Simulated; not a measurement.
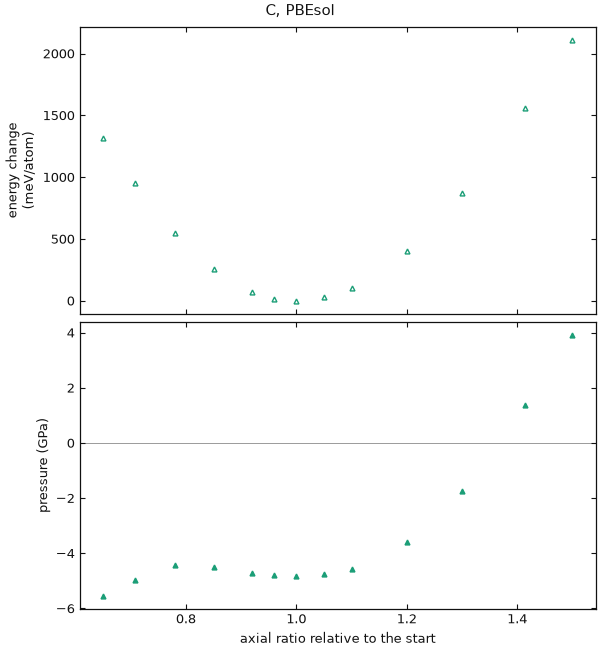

The picture above shows the energy change and pressure against relative axial ratio for C, space group Fd-3m (No. 227).

Starting cell:
```yaml
crystal:
  lattice:
    - [0.00000, 1.78340, 1.78340]
    - [1.78340, 0.00000, 1.78340]
    - [1.78340, 1.78340, 0.00000]
  atoms:
    - { symbol: C, position: [0.50000, 0.50000, 0.50000] }
    - { symbol: C, position: [0.75000, 0.75000, 0.75000] }
```

How it was computed, with an electronic-structure code: deformation of a crystal at fixed volume, lengths along the axis scaled against those across it, fractional coordinates fixed, by plane-wave density functional theory with PAW datasets, free energies less that of the undisturbed cell, pressure positive in compression; scalar-relativistic. Level: PBEsol, no spin polarisation.

```csv
setting,value
wave cutoff,420 eV
k mesh,12×12×12
occupations,Gaussian
smearing width,0.05 eV
k shift,"(0, 0, 0) (mesh steps)"
start,as given
path,tetragonal
axis direction,"(0, 0, 1) (Cartesian unit vector)"
```

**At which relative axial ratio is the energy change least?**

The lowest computed point is at relative axial ratio 1.000 (0 meV/atom).

**Read off the course of the pressure.**

It goes from −5.545 GPa at relative axial ratio 0.650 to 3.909 GPa at 1.500, not monotonically, and changes sign near 1.36.

Caveats: gap closes along the scan on a mesh chosen for the insulator; reference crystal is not relaxed.

Cost: 13 of the runs behind this (PBEsol single point; inputs of 2 atoms) needed 0.37 to 1.5 s of wall time each (median 0.66 s), on one thread (processor not recorded). The program was a development build.
